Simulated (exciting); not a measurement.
# Energy of AgRh along an even scaling of the cell

System: AgRh (P-6m2, 2 atoms in the cell).
Method: Kohn-Sham DFT of a periodic cell, PBEsol, all-electron LAPW+lo, shipped species files, no spin polarisation (exciting sodium).

The 7 runs differ only in the geometry, by an even scaling of the cell at fixed fractional positions. The structure derives from a Materials Project entry.

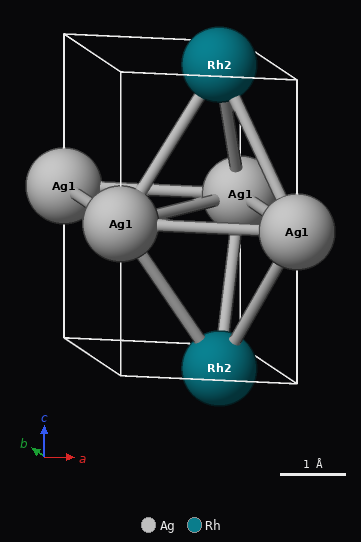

Figure 1. The structure of run 4 (ball-and-stick view of the cell of the calculation, seen slightly off an axis; atoms are numbered from 1 in the order of the input).

**Input of run 4**
```
<input>
  <title>AgRh</title>
  <structure speciespath="./" tshift="false">
    <crystal scale="1">
      <basevect>5.248880984614 0.000000000000 0.000000000000</basevect>
      <basevect>-2.624440492307 4.545664274157 0.000000000000</basevect>
      <basevect>0.000000000000 0.000000000000 9.086940822328</basevect>
    </crystal>
    <species speciesfile="Ag.xml" rmt="2.3">
      <atom coord="0.000000000000 0.000000000000 0.500000000000"/>
    </species>
    <species speciesfile="Rh.xml" rmt="2.3">
      <atom coord="0.666666666700 0.333333333300 0.000000000000"/>
    </species>
  </structure>
  <groundstate do="fromscratch" ngridk="11 11 6" rgkmax="9" gmaxvr="14" lmaxapw="10" lmaxmat="10" lmaxvr="8" xctype="GGA_PBE_SOL" stype="Fermi Dirac" swidth="0.00183747" nempty="18" ValenceRelativity="iora*" epsengy="1e-05" epspot="1e-05" maxscl="60" tforce="true" outputlevel="normal"/>
</input>
```

Command:
```bash
OMP_NUM_THREADS=1 exciting_smp
```

Lattice vectors (Å) and fractional positions of run 4:
```
   2.777588    0.000000    0.000000
  -1.388794    2.405462    0.000000
   0.000000    0.000000    4.808602
Ag  0.000000  0.000000  0.500000
Rh  0.666667  0.333333  0.000000
```

Run 5 has the same physical settings and fractional positions; its lattice vectors (Å) are:
```
   2.795983    0.000000    0.000000
  -1.397992    2.421393    0.000000
   0.000000    0.000000    4.840448
```

**Results, with one run withheld**

| run | volume per atom (Å³) | free energy per atom, from the lowest run given (meV) |
| --- | --- | --- |
| 1 | 15.100 | 0.00 |
| 2 | 15.421 | 5.61 |
| 3 | 15.743 | 17.83 |
| 4 | 16.064 | 36.35 |
| 5 | 16.385 | ? |
| 6 | 16.707 | 87.63 |
| 7 | 17.028 | 119.67 |

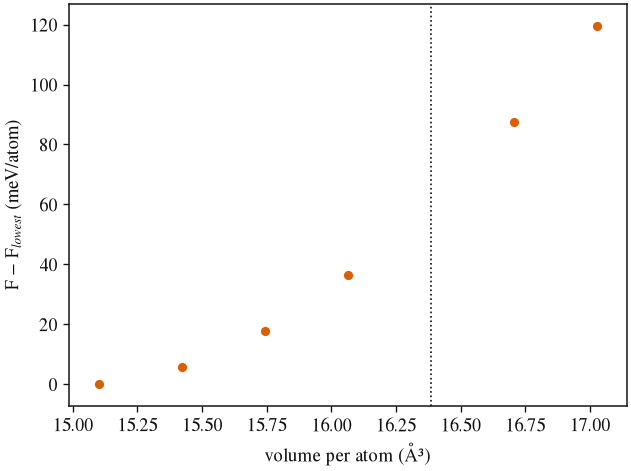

Figure 2. Free energy per atom of the runs given; the dotted line marks run 5.

Fit the runs given and predict run 5.

A cubic polynomial in V^(−2/3) (the Birch–Murnaghan form), fitted to the 6 runs given, misses them by at most 0.14 meV per atom. With x = V^(−2/3) − 0.15758 Å⁻², it reads F = 31.294 − 9334.7 x + 6.739e+05 x² + 2.5409e+06 x³ (meV per atom). At run 5 it gives 59.65 meV per atom, and the run itself gives 59.95. The fit has no minimum inside this range.

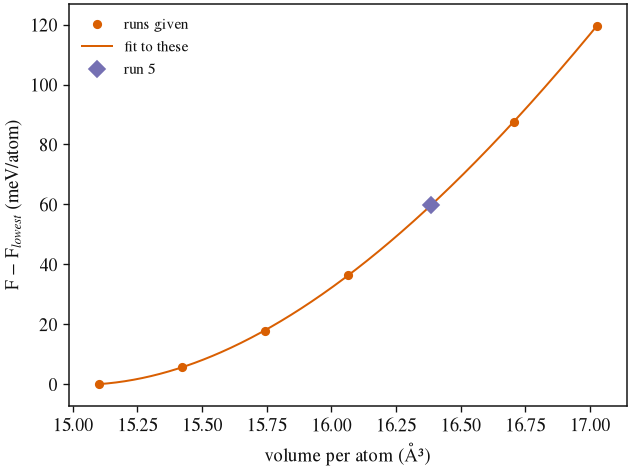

Figure 3. The fit and the withheld run.

**Some lines of the output (run 5)**
```
[...]
 Absolute change in total energy   (target) :  0.586829E-04  ( 0.100000E-04)
 Total energy                               :    -10097.68192093
 Fermi energy                               :         0.30858645
 DOS at Fermi energy (states/Ha/cell)       :        85.30692392
 Absolute change in total energy   (target) :  0.206485E-04  ( 0.100000E-04)
 Total energy                               :    -10097.68192867
 Fermi energy                               :         0.30858643
 DOS at Fermi energy (states/Ha/cell)       :        85.30693771
 Absolute change in total energy   (target) :  0.773528E-05  ( 0.100000E-04)
 Total energy                               :    -10097.68191868
 DOS at Fermi energy (states/Ha/cell)       :        85.30699050
 Absolute change in total energy   (target) :  0.998648E-05  ( 0.100000E-04)
 Total energy                               :    -10097.68192864
 DOS at Fermi energy (states/Ha/cell)       :        85.30695530
```

Wall-clock times with 2 atoms in the input: PBEsol equation of state (6 runs), 4.8 to 6.5 min each; PBEsol single point, 6.2 min. They ran on one thread of Intel Xeon at 2.5 GHz (Skylake/Cascade Lake). Each time covers all that its run computed. The hosts were shared with other jobs, which can slow a run.
